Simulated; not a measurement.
**Run report: GaN, geometry relaxation (part 4 of 4)**

Continued. System: GaN (18 atoms in the cell). Method: DFT PBE, scalar-relativistic, plane waves, PAW, spin-polarised; cutoff 420 eV, 1×1×4 k-mesh, Gaussian smearing of 0.05 eV, collinear spins. The structure derives from a Materials Project entry. It belongs to a series of runs on one base structure; here: wire along [1 1 1], 18 atoms a period.

Geometry of the input (Å; fractional positions):
```
13.6000  0.0000  0.0000
0.0000  12.5000  0.0000
0.0000  0.0000  7.8782
Ga 0.6024  0.5000  0.0000
Ga 0.3293  0.5000  0.6667
N  0.6024  0.5000  0.2500
N  0.3293  0.5000  0.9167
Ga 0.4659  0.5000  0.3333
N  0.4659  0.5000  0.5833
Ga 0.3976  0.3713  0.0000
Ga 0.6707  0.3713  0.3333
Ga 0.5341  0.6287  0.6667
N  0.3976  0.3713  0.2500
N  0.6707  0.3713  0.5833
N  0.5341  0.6287  0.9167
Ga 0.3976  0.6287  0.0000
Ga 0.6707  0.6287  0.3333
Ga 0.5341  0.3713  0.6667
N  0.3976  0.6287  0.2500
N  0.6707  0.6287  0.5833
N  0.5341  0.3713  0.9167
```

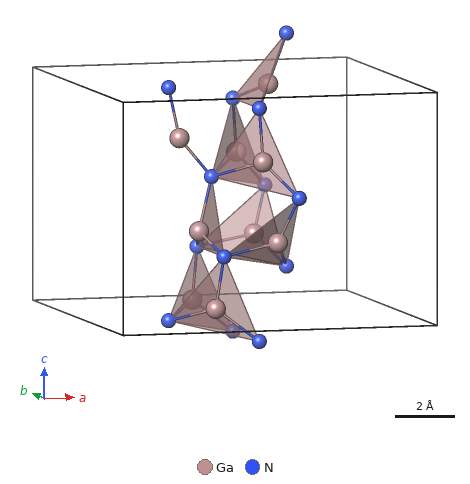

Figure 1. The geometry at step 12 of the log (polyhedral view of the cell of the calculation, with the vacuum cut short, seen slightly off an axis; polyhedra are completed across the faces of the cell).

**Trajectory as extended XYZ (Å, eV, eV/Å), 12 of the 21 frames kept, from step=1 to step=21**
```
18
Lattice="13.6000 0.0000 0.0000 0.0000 12.5000 0.0000 0.0000 0.0000 7.8782" Properties=species:S:1:pos:R:3:forces:R:3 step=1 energy=-37486.96392 pressure_GPa=-1.28
Ga    8.1927    6.2500    0.0000   -2.0562   0.0000  -0.4644
Ga    4.4789    6.2500    5.2521    0.4351   0.0000   1.4688
N     8.1927    6.2500    1.9695    1.2345   0.0000  -1.1224
N     4.4789    6.2500    7.2217   -0.7042   0.0000  -1.6332
Ga    6.3358    6.2500    2.6261   -1.3452   0.0000  -0.7801
N     6.3358    6.2500    4.5956   -1.1315   0.0000  -0.9373
Ga    5.4073    4.6419    0.0000    1.2176   1.6304   1.4538
Ga    9.1211    4.6419    2.6261   -0.3897   0.0035   2.1066
Ga    7.2642    7.8581    5.2521    2.4174  -0.5922   1.1836
N     5.4073    4.6419    1.9695    0.1224  -0.0821  -0.5952
N     9.1211    4.6419    4.5956   -1.1704  -0.4035  -1.5119
N     7.2642    7.8581    7.2217   -0.4136   0.5530  -0.9027
Ga    5.4073    7.8581    0.0000    1.2176  -1.6304   1.4538
Ga    9.1211    7.8581    2.6261   -0.3897  -0.0035   2.1066
Ga    7.2642    4.6419    5.2521    2.4174   0.5922   1.1836
N     5.4073    7.8581    1.9695    0.1224   0.0821  -0.5952
N     9.1211    7.8581    4.5956   -1.1704   0.4035  -1.5119
N     7.2642    4.6419    7.2217   -0.4136  -0.5530  -0.9027
18
Lattice="13.6000 0.0000 0.0000 0.0000 12.5000 0.0000 0.0000 0.0000 7.8124" Properties=species:S:1:pos:R:3:forces:R:3 step=3 energy=-37490.22914 pressure_GPa=0.35
Ga    7.8656    6.2500   -0.0683    0.6178   0.0000   0.3683
Ga    4.6093    6.2500    5.2823    0.3915   0.0000   0.0681
N     8.2581    6.2500    1.8317    0.7700   0.0000  -0.1676
N     4.3605    6.2500    7.1172    0.0338   0.0000  -0.0314
Ga    6.2444    6.2500    2.5109   -0.6677   0.0000   0.5677
N     6.3521    6.2500    4.4804    0.0559   0.0000  -0.0759
Ga    5.5188    4.8790    0.1248   -0.2625  -0.6583  -0.4758
Ga    8.8978    4.6338    2.7646   -0.5741   0.9233  -1.5397
Ga    7.5255    7.7347    5.2447   -0.3549   0.0223   0.5950
N     5.4188    4.6143    1.9385    0.2034   0.1462   0.2457
N     9.1206    4.4447    4.4635    0.5395  -0.8405   0.9802
N     7.2662    7.9489    7.1129   -0.1519  -0.2229  -0.1700
Ga    5.5188    7.6210    0.1248   -0.2625   0.6583  -0.4758
Ga    8.8978    7.8662    2.7646   -0.5741  -0.9233  -1.5397
Ga    7.5255    4.7653    5.2447   -0.3549  -0.0223   0.5950
N     5.4188    7.8857    1.9385    0.2034  -0.1462   0.2457
N     9.1206    8.0553    4.4635    0.5395   0.8405   0.9802
N     7.2662    4.5511    7.1129   -0.1519   0.2229  -0.1700
18
Lattice="13.6000 0.0000 0.0000 0.0000 12.5000 0.0000 0.0000 0.0000 7.9038" Properties=species:S:1:pos:R:3:forces:R:3 step=5 energy=-37491.12127 pressure_GPa=-0.00
Ga    7.9159    6.2500   -0.0446    0.0757   0.0000   0.0819
Ga    4.7698    6.2500    5.4052    0.0141   0.0000   0.1790
N     8.4090    6.2500    1.7922    0.3940   0.0000  -0.1518
N     4.4107    6.2500    7.2046   -0.0395   0.0000  -0.0881
Ga    6.1077    6.2500    2.5981   -0.6823   0.0000  -0.1851
N     6.4416    6.2500    4.5279    0.1387   0.0000   0.1536
Ga    5.5169    4.8216    0.1231   -0.0710  -0.1000   0.1829
Ga    8.7622    4.6877    2.7791   -0.1909   0.1025   0.3652
Ga    7.5571    7.7839    5.3609    0.1275   0.1872  -0.1476
N     5.4560    4.6007    1.9584    0.2300  -0.0159  -0.0035
N     9.0063    4.0794    4.4356   -0.1212  -0.1565  -0.4008
N     7.2668    7.9237    7.2043    0.0752  -0.1065   0.0091
Ga    5.5169    7.6784    0.1231   -0.0710   0.1000   0.1829
Ga    8.7622    7.8123    2.7791   -0.1909  -0.1025   0.3652
Ga    7.5571    4.7161    5.3609    0.1275  -0.1872  -0.1476
N     5.4560    7.8993    1.9584    0.2300   0.0159  -0.0035
N     9.0063    8.4206    4.4356   -0.1212   0.1565  -0.4008
N     7.2668    4.5763    7.2043    0.0752   0.1065   0.0091
18
Lattice="13.6000 0.0000 0.0000 0.0000 12.5000 0.0000 0.0000 0.0000 7.9485" Properties=species:S:1:pos:R:3:forces:R:3 step=6 energy=-37491.61321 pressure_GPa=-0.24
Ga    7.9427    6.2500   -0.0573   -0.0354   0.0000   0.2239
Ga    4.8479    6.2500    5.5224    0.5056   0.0000   0.2302
N     8.5527    6.2500    1.7231    0.6313   0.0000   0.2719
N     4.4290    6.2500    7.2909   -0.1647   0.0000  -0.1898
Ga    5.9329    6.2500    2.6443   -0.8240   0.0000  -0.4609
N     6.4696    6.2500    4.5624   -0.2921   0.0000   0.0260
Ga    5.5435    4.8008    0.1591    0.1411  -0.0618   0.3662
Ga    8.6541    4.7320    2.8118   -0.2900   0.1670  -0.1152
Ga    7.5693    7.8396    5.3866    0.1965   0.2824  -0.0422
N     5.5278    4.5451    1.9771    0.3737   0.0249   0.1521
N     8.9259    3.9265    4.3770   -0.3708   0.1927  -0.2500
N     7.2845    7.9116    7.2331    0.0392  -0.0116  -0.1617
Ga    5.5435    7.6992    0.1591    0.1411   0.0618   0.3662
Ga    8.6541    7.7680    2.8118   -0.2900  -0.1670  -0.1152
Ga    7.5693    4.6604    5.3866    0.1965  -0.2824  -0.0422
N     5.5278    7.9549    1.9771    0.3737  -0.0249   0.1521
N     8.9259    8.5735    4.3770   -0.3708  -0.1927  -0.2500
N     7.2845    4.5884    7.2331    0.0392   0.0116  -0.1617
18
Lattice="13.6000 0.0000 0.0000 0.0000 12.5000 0.0000 0.0000 0.0000 7.9615" Properties=species:S:1:pos:R:3:forces:R:3 step=8 energy=-37492.61029 pressure_GPa=-0.46
Ga    8.0174    6.2500   -0.0824    0.0087   0.0000  -0.0629
Ga    4.9902    6.2500    5.7400    0.7127   0.0000   0.0976
N     8.8550    6.2500    1.5835    0.0988   0.0000   0.7982
N     4.4848    6.2500    7.4543   -0.0203   0.0000   0.3919
Ga    5.5892    6.2500    2.7183    0.4839   0.0000  -0.1714
N     6.4366    6.2500    4.5871   -0.8593   0.0000  -0.0637
Ga    5.6497    4.7613    0.2813    0.3679   0.0289  -0.3881
Ga    8.4147    4.8123    2.7328   -0.4379  -0.2145  -0.7353
Ga    7.5255    7.9303    5.3534    0.3500   0.3113  -0.0123
N     5.7805    4.4521    2.0812    0.1904   0.9752   0.4138
N     8.7043    3.8022    4.1776   -0.3950   0.4461   0.2175
N     7.3313    7.9066    7.2144   -0.2878   0.0215   0.0095
Ga    5.6497    7.7387    0.2813    0.3679  -0.0289  -0.3881
Ga    8.4147    7.6877    2.7328   -0.4379   0.2145  -0.7353
Ga    7.5255    4.5697    5.3534    0.3500  -0.3113  -0.0123
N     5.7805    8.0479    2.0812    0.1904  -0.9752   0.4138
N     8.7043    8.6978    4.1776   -0.3950  -0.4461   0.2175
N     7.3313    4.5934    7.2144   -0.2878  -0.0215   0.0095
18
Lattice="13.6000 0.0000 0.0000 0.0000 12.5000 0.0000 0.0000 0.0000 7.9646" Properties=species:S:1:pos:R:3:forces:R:3 step=10 energy=-37493.54384 pressure_GPa=0.17
Ga    8.1394    6.2500   -0.1695    0.1584   0.0000   0.0153
Ga    5.0472    6.2500    5.9565    0.1014   0.0000   0.1096
N     8.8278    6.2500    1.5503    0.1058   0.0000   0.3678
N     4.6062    6.2500    7.6947    0.0010   0.0000   0.4182
Ga    5.6278    6.2500    2.7918    0.4461   0.0000   0.7936
N     6.3015    6.2500    4.6650   -0.6764   0.0000  -0.0958
Ga    5.8289    4.7546    0.3569    0.1991  -0.0308  -0.2687
Ga    8.1040    4.7780    2.5474    0.0747  -0.3732  -0.0564
Ga    7.4449    7.9938    5.3187    0.3164   0.1769  -0.1253
N     6.1213    4.5346    2.1785   -0.7098   0.2279  -0.5216
N     8.4382    3.7738    4.0227    0.2354   0.2309   0.1964
N     7.3802    7.9135    7.1855   -0.1840   0.0320  -0.0287
Ga    5.8289    7.7454    0.3569    0.1991   0.0308  -0.2687
Ga    8.1040    7.7220    2.5474    0.0747   0.3732  -0.0564
Ga    7.4449    4.5062    5.3187    0.3164  -0.1769  -0.1253
N     6.1213    7.9654    2.1785   -0.7098  -0.2279  -0.5216
N     8.4382    8.7262    4.0227    0.2354  -0.2309   0.1964
N     7.3802    4.5865    7.1855   -0.1840  -0.0320  -0.0287
18
Lattice="13.6000 0.0000 0.0000 0.0000 12.5000 0.0000 0.0000 0.0000 8.0552" Properties=species:S:1:pos:R:3:forces:R:3 step=12 energy=-37493.84603 pressure_GPa=0.26
Ga    8.1389    6.2500   -0.1752    0.3765   0.0000   0.1746
Ga    4.9707    6.2500    6.0984   -0.0833   0.0000   0.0403
N     8.7929    6.2500    1.5588   -0.0382   0.0000  -0.0421
N     4.5836    6.2500    7.8579   -0.0247   0.0000  -0.0638
Ga    5.6695    6.2500    2.8596   -0.0926   0.0000   0.4264
N     6.1169    6.2500    4.7335   -0.1277   0.0000   0.0898
Ga    5.8488    4.7856    0.3278   -0.0195  -0.1847  -0.0277
Ga    8.0603    4.7446    2.5480    0.1153   0.2296  -0.0650
Ga    7.4783    7.9379    5.3706   -0.3018  -0.0903   0.3954
N     6.0812    4.5606    2.1445   -0.0908  -0.1109  -0.1239
N     8.6353    4.0908    4.1391    0.3223  -0.2735  -0.4447
N     7.3526    7.9030    7.2310   -0.0305  -0.0468  -0.0466
Ga    5.8488    7.7144    0.3278   -0.0195   0.1847  -0.0277
Ga    8.0603    7.7554    2.5480    0.1153  -0.2296  -0.0650
Ga    7.4783    4.5621    5.3706   -0.3018   0.0903   0.3954
N     6.0812    7.9394    2.1445   -0.0908   0.1109  -0.1239
N     8.6353    8.4092    4.1391    0.3223   0.2735  -0.4447
N     7.3526    4.5970    7.2310   -0.0305   0.0468  -0.0466
18
Lattice="13.6000 0.0000 0.0000 0.0000 12.5000 0.0000 0.0000 0.0000 8.1131" Properties=species:S:1:pos:R:3:forces:R:3 step=14 energy=-37493.90145 pressure_GPa=-0.03
Ga    8.2047    6.2500   -0.1481   -0.0646   0.0000  -0.1913
Ga    4.9275    6.2500    6.1438   -0.0514   0.0000   0.0679
N     8.8230    6.2500    1.5869    0.0531   0.0000   0.0918
N     4.5910    6.2500    7.9080   -0.0277   0.0000  -0.0481
Ga    5.6291    6.2500    2.9039    0.0017   0.0000   0.1166
N     6.0728    6.2500    4.7817    0.0070   0.0000  -0.0976
Ga    5.8708    4.7895    0.3163   -0.0292  -0.0137  -0.0172
Ga    8.0590    4.7672    2.5725   -0.1010  -0.0604   0.0773
Ga    7.4789    7.9365    5.4207    0.1285   0.0448  -0.1078
N     6.0540    4.5764    2.1361    0.2026  -0.0245   0.0892
N     8.6237    4.0491    4.1492   -0.2100   0.0762  -0.0059
N     7.3823    7.8847    7.2835    0.0501  -0.0531  -0.0052
Ga    5.8708    7.7105    0.3163   -0.0292   0.0137  -0.0172
Ga    8.0590    7.7328    2.5725   -0.1010   0.0604   0.0773
Ga    7.4789    4.5635    5.4207    0.1285  -0.0448  -0.1078
N     6.0540    7.9236    2.1361    0.2026   0.0245   0.0892
N     8.6237    8.4509    4.1492   -0.2100  -0.0762  -0.0059
N     7.3823    4.6153    7.2835    0.0501   0.0531  -0.0052
18
Lattice="13.6000 0.0000 0.0000 0.0000 12.5000 0.0000 0.0000 0.0000 8.1387" Properties=species:S:1:pos:R:3:forces:R:3 step=16 energy=-37493.91385 pressure_GPa=-0.02
Ga    8.2187    6.2500   -0.1567    0.0021   0.0000   0.0211
Ga    4.9197    6.2500    6.1773   -0.0032   0.0000  -0.0370
N     8.8359    6.2500    1.5909   -0.0122   0.0000  -0.0173
N     4.5931    6.2500    7.9419   -0.0099   0.0000   0.0046
Ga    5.6344    6.2500    2.9282   -0.0013   0.0000  -0.0058
N     6.0523    6.2500    4.8024   -0.0189   0.0000   0.0130
Ga    5.8820    4.7950    0.3207    0.0136  -0.0210   0.0061
Ga    8.0544    4.7714    2.5770   -0.0006  -0.0047  -0.0031
Ga    7.4732    7.9352    5.4352    0.0074  -0.0082   0.0542
N     6.0793    4.5833    2.1428    0.0067   0.0041  -0.0054
N     8.5865    4.0418    4.1535    0.0007   0.0027  -0.0163
N     7.3902    7.8757    7.3008   -0.0061   0.0027  -0.0248
Ga    5.8820    7.7050    0.3207    0.0136   0.0210   0.0061
Ga    8.0544    7.7286    2.5770   -0.0006   0.0047  -0.0031
Ga    7.4732    4.5648    5.4352    0.0074   0.0082   0.0542
N     6.0793    7.9167    2.1428    0.0067  -0.0041  -0.0054
N     8.5865    8.4582    4.1535    0.0007  -0.0027  -0.0163
N     7.3902    4.6243    7.3008   -0.0061  -0.0027  -0.0248
18
Lattice="13.6000 0.0000 0.0000 0.0000 12.5000 0.0000 0.0000 0.0000 8.1383" Properties=species:S:1:pos:R:3:forces:R:3 step=17 energy=-37493.91375 pressure_GPa=-0.02 accepted=F
Ga    8.2141    6.2500   -0.1528    0.0236   0.0000  -0.0092
Ga    4.9064    6.2500    6.1740    0.0187   0.0000  -0.0293
N     8.8395    6.2500    1.5905   -0.0171   0.0000   0.0054
N     4.5905    6.2500    7.9421    0.0057   0.0000  -0.0155
Ga    5.6369    6.2500    2.9285   -0.0142   0.0000  -0.0008
N     6.0416    6.2500    4.8027    0.0078   0.0000   0.0177
Ga    5.8800    4.7938    0.3182    0.0024  -0.0038   0.0117
Ga    8.0556    4.7705    2.5757   -0.0089   0.0119  -0.0046
Ga    7.4804    7.9426    5.4403   -0.0211  -0.0366   0.0089
N     6.0828    4.5844    2.1395    0.0044   0.0010   0.0024
N     8.5895    4.0439    4.1525    0.0061  -0.0048  -0.0064
N     7.3899    7.8774    7.3016    0.0049  -0.0019   0.0039
Ga    5.8800    7.7062    0.3182    0.0024   0.0038   0.0117
Ga    8.0556    7.7295    2.5757   -0.0089  -0.0119  -0.0046
Ga    7.4804    4.5574    5.4403   -0.0211   0.0366   0.0089
N     6.0828    7.9156    2.1395    0.0044  -0.0010   0.0024
N     8.5895    8.4561    4.1525    0.0061   0.0048  -0.0064
N     7.3899    4.6226    7.3016    0.0049   0.0019   0.0039
18
Lattice="13.6000 0.0000 0.0000 0.0000 12.5000 0.0000 0.0000 0.0000 8.1382" Properties=species:S:1:pos:R:3:forces:R:3 step=19 energy=-37493.93802 pressure_GPa=0.01
Ga    8.2189    6.2500   -0.1542    0.0001   0.0000   0.0029
Ga    4.9143    6.2500    6.1728   -0.0177   0.0000   0.0115
N     8.8352    6.2500    1.5917    0.0001   0.0000   0.0018
N     4.5936    6.2500    7.9395    0.0050   0.0000  -0.0070
Ga    5.6333    6.2500    2.9269    0.0015   0.0000  -0.0084
N     6.0481    6.2500    4.8010    0.0063   0.0000   0.0083
Ga    5.8826    4.7935    0.3194   -0.0027   0.0035  -0.0047
Ga    8.0533    4.7712    2.5768   -0.0008  -0.0001   0.0021
Ga    7.4774    7.9331    5.4392    0.0080   0.0092  -0.0110
N     6.0801    4.5838    2.1411   -0.0007  -0.0017   0.0007
N     8.5856    4.0428    4.1532   -0.0032   0.0044   0.0059
N     7.3920    7.8760    7.3016    0.0018  -0.0022   0.0025
Ga    5.8826    7.7065    0.3194   -0.0027  -0.0035  -0.0047
Ga    8.0533    7.7288    2.5768   -0.0008   0.0001   0.0021
Ga    7.4774    4.5669    5.4392    0.0080  -0.0092  -0.0110
N     6.0801    7.9162    2.1411   -0.0007   0.0017   0.0007
N     8.5856    8.4572    4.1532   -0.0032  -0.0044   0.0059
N     7.3920    4.6240    7.3016    0.0018   0.0022   0.0025
18
Lattice="13.6000 0.0000 0.0000 0.0000 12.5000 0.0000 0.0000 0.0000 8.1464" Properties=species:S:1:pos:R:3:forces:R:3 step=21 energy=-37493.93823 pressure_GPa=-0.00
Ga    8.2203    6.2500   -0.1524    0.0014   0.0000   0.0029
Ga    4.9101    6.2500    6.1782    0.0005   0.0000  -0.0020
N     8.8352    6.2500    1.5945    0.0003   0.0000  -0.0024
N     4.5940    6.2500    7.9456    0.0059   0.0000   0.0020
Ga    5.6331    6.2500    2.9299    0.0022   0.0000  -0.0009
N     6.0442    6.2500    4.8059    0.0006   0.0000   0.0016
Ga    5.8838    4.7948    0.3186   -0.0001   0.0034  -0.0002
Ga    8.0524    4.7719    2.5806   -0.0010  -0.0017   0.0026
Ga    7.4785    7.9329    5.4460   -0.0033  -0.0018   0.0013
N     6.0807    4.5849    2.1409   -0.0013   0.0000  -0.0004
N     8.5854    4.0461    4.1583   -0.0008   0.0022  -0.0047
N     7.3934    7.8748    7.3087    0.0010   0.0018   0.0007
Ga    5.8838    7.7052    0.3186   -0.0001  -0.0034  -0.0002
Ga    8.0524    7.7281    2.5806   -0.0010   0.0017   0.0026
Ga    7.4785    4.5671    5.4460   -0.0033   0.0018   0.0013
N     6.0807    7.9151    2.1409   -0.0013   0.0000  -0.0004
N     8.5854    8.4539    4.1583   -0.0008  -0.0022  -0.0047
N     7.3934    4.6252    7.3087    0.0010  -0.0018   0.0007
```

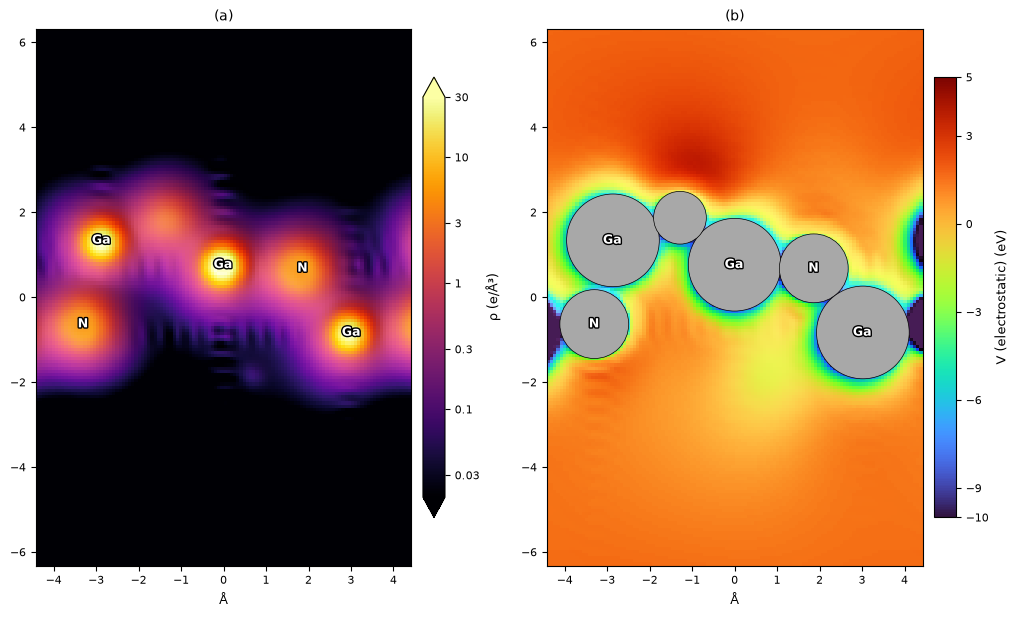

Figure 2. (a) valence electron density; (b) electrostatic potential (local pseudopotential plus Hartree) felt by an electron on the (010) plane of the calculation cell, a cut from vacuum to vacuum. Grey discs, where drawn, cover atomic cores. The section cuts through Ga and N sites. Ga–N (1.87 Å): ρ at the midpoint is about 0.91 e/Å³. Ga–N (1.91 Å): ρ at the midpoint is about 0.79 e/Å³. Ga–N (2.03 Å): ρ is about 0.62 e/Å³ halfway. The density dies away to nearly zero in the vacuum. In a PAW calculation such maps are meaningful between the atoms, not at the nuclei.

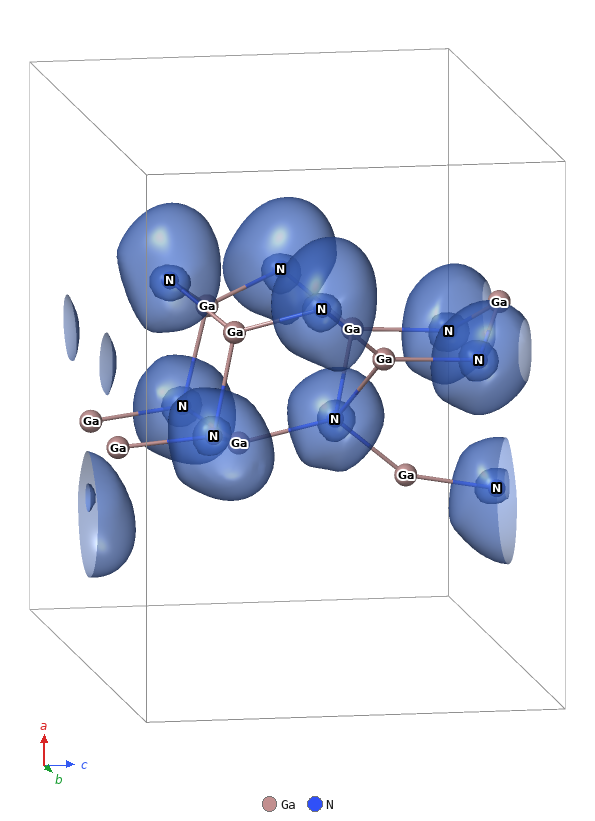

Figure 3. Isosurface of the ELF at 0.6 (blue), seen from the side, at a tilt. Core shells and regions of very low density are left out. Sticks mark near contacts. Along the contacts the grid gives the following. Ga–N (1.78 Å): the ELF is about 0.55 at the midpoint. Ga–N (1.82 Å): the ELF is about 0.55 at the midpoint.

Cost: the PBE cell relaxation behind this (18 atoms in its input) took 9.2 min (wall time) on 4 threads of Intel Xeon 6975P-C (Granite Rapids), with a peak memory of 3.4 GiB. Launch command: `dft run input.yaml --threads 4 --pin off --max-ram 11264MiB --backend cpu --events-out ev --progress --plain --runs-dir out`. The host was shared, so the time is rough. The program was a development build.
